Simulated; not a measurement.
**A Fermi-surface study of TiW (space group Cmmm, No. 65)**

```
CELL_PARAMETERS angstrom
1.59373 -2.25463 0.00000
1.59373 2.25463 0.00000
0.00000 0.00000 4.46812
ATOMIC_POSITIONS crystal
Ti 0.00000 0.00000 0.00000
W 0.50000 0.50000 0.50000
```

Method: DFT PBEsol, scalar-relativistic, plane waves, PAW; levels and slopes on a dense k mesh at the converged density. No spin polarisation. k mesh for the levels: 22×22×14. Cell and positions as given, without relaxation (residual pressure −5 GPa). The cell comes from a database of computed structures, not from a measurement.

Part 1: The sheets

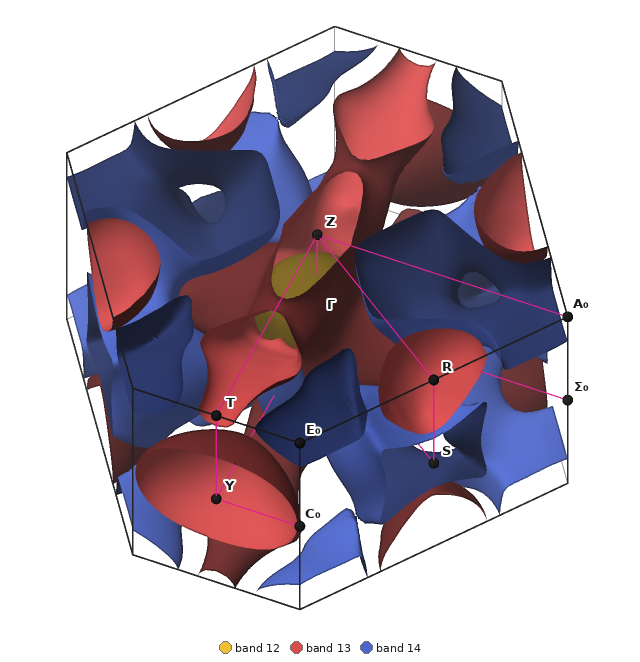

The figure shows the computed Fermi surface of this crystal. Each colour is one band. The brighter face of a sheet looks towards empty states.

What does each sheet look like, and where are the electron and hole pockets?

Answer. Three bands cross the Fermi level; this is a three-dimensional metal.

Band 12: one hole pocket centred at Γ (2.3 % of the zone).
Band 13: one hole pocket centred at Y (3.4 % of the zone), two hole pockets centred at R (each 2.5 % of the zone) and an open sheet between a filled part that runs through the repeated zones in all directions and an empty one that does so in two.
Band 14: two electron pockets on the Γ–Y line (each 0.20 % of the zone) and an open sheet between a empty part that runs through the repeated zones in all directions and a filled one that does so in two.
A pocket cut by a face of the zone is counted once with the part on the opposite face.
The shape of the surface of band 14 changes its kind within 0.03 eV of this level, so small parts may appear, vanish, join or separate.

How large are the density of states and the plasma frequency?

Answer. The density of states at the Fermi level is 3.0 states/eV per primitive cell. The intraband plasma frequency is 6.4 eV in all directions.

Part 2: Quantum oscillations

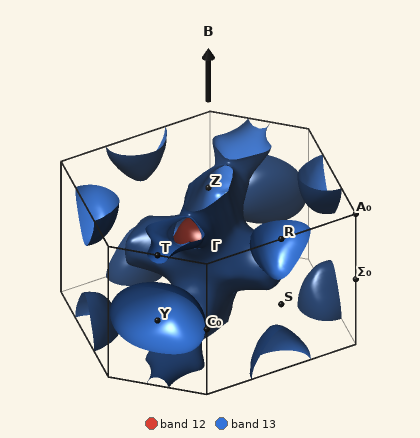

Bands of this crystal with a closed pocket at the Fermi level (other bands may have more); the arrow B points along [001]. Each colour is one band. The brighter face of a sheet looks towards empty states. Conventional cell: a = 3.19 Å, b = 4.51 Å, c = 4.47 Å, α = 90.00°, β = 90.00°, γ = 90.00°.

Estimate the largest cross-section normal to [001], and the quantum-oscillation frequency for a field along [001], of the pocket of band 12 at Γ and the pocket of band 13 at Y.

Answer. The hole pocket of band 12 at Γ: about 0.33 Å⁻², so F = ħA/2πe ≈ 3.4 kT; it holds 0.046 holes per cell. The hole pocket of band 13 at Y: about 0.53 Å⁻², so F = ħA/2πe ≈ 5.5 kT; it holds 0.068 holes per cell.

Part 3: Speeds

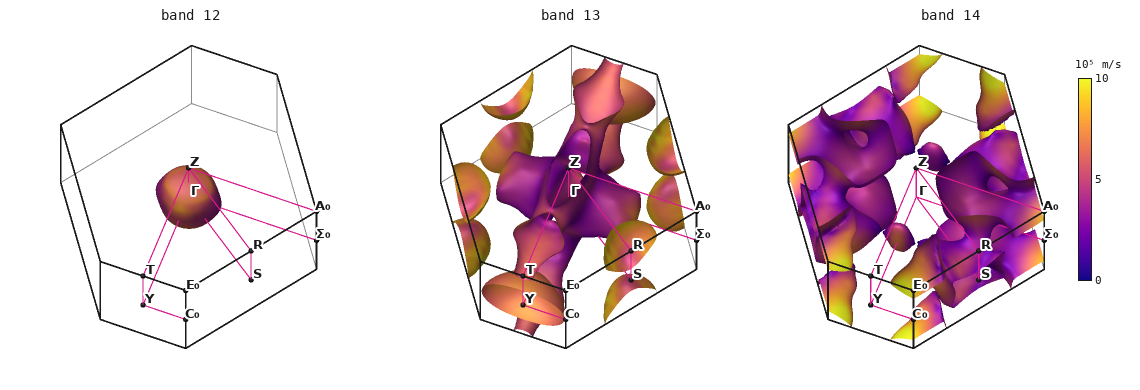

Fermi surface of this crystal, coloured by the Fermi speed.

How fast are the electrons on each sheet?

Answer. Band 12: 3.7 to 7.3 × 10⁵ m/s over most of the sheet, 5.4 × 10⁵ m/s on average over states. Band 13: 2.8 to 9.1 × 10⁵ m/s over most of the sheet, 5.0 × 10⁵ m/s on average over states. Band 14: 2.0 to 8.7 × 10⁵ m/s over most of the sheet, 3.5 × 10⁵ m/s on average over states.

Which of these bands adds most to the density of states at the Fermi level?

Answer. Band 14, with 1.9 of 3.0 states/eV per cell.

Part 4: Cuts and bands

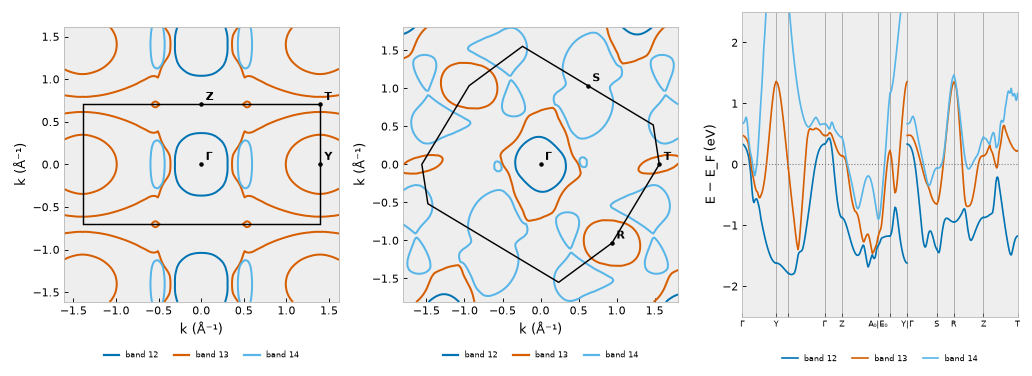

This crystal: cuts through the Fermi surface in the plane through Γ, Y and T and the plane through Γ, T and S, and the bands that cross the Fermi level.

For each band, read its level at the labelled points (eV from the Fermi level).

Answer.
```csv
band,Γ,Y,T,Z,S,R
band 12,+0.33,−1.62,−1.18,−0.87,−1.39,−0.95
band 13,+0.47,+1.36,+0.22,+0.14,−0.65,+1.35
band 14,+0.67,above,+1.17,+0.45,−0.06,+1.46
```

Negative values are filled states; "above" and "below" lie outside the plotted window.

Spin-orbit coupling is left out; with W it can split, shift or remove sheets. A magnetic state wasn't tried and may lie lower. The mesh is coarse (steps of 0.11 Å⁻¹). Necks and pockets thinner than about two mesh steps aren't resolved, so separate pockets may in truth be joined.

The run (self-consistency and the dense mesh) took 32 s on 1 thread of Arm Neoverse V2 (shared host), peak memory 0.56 GiB.
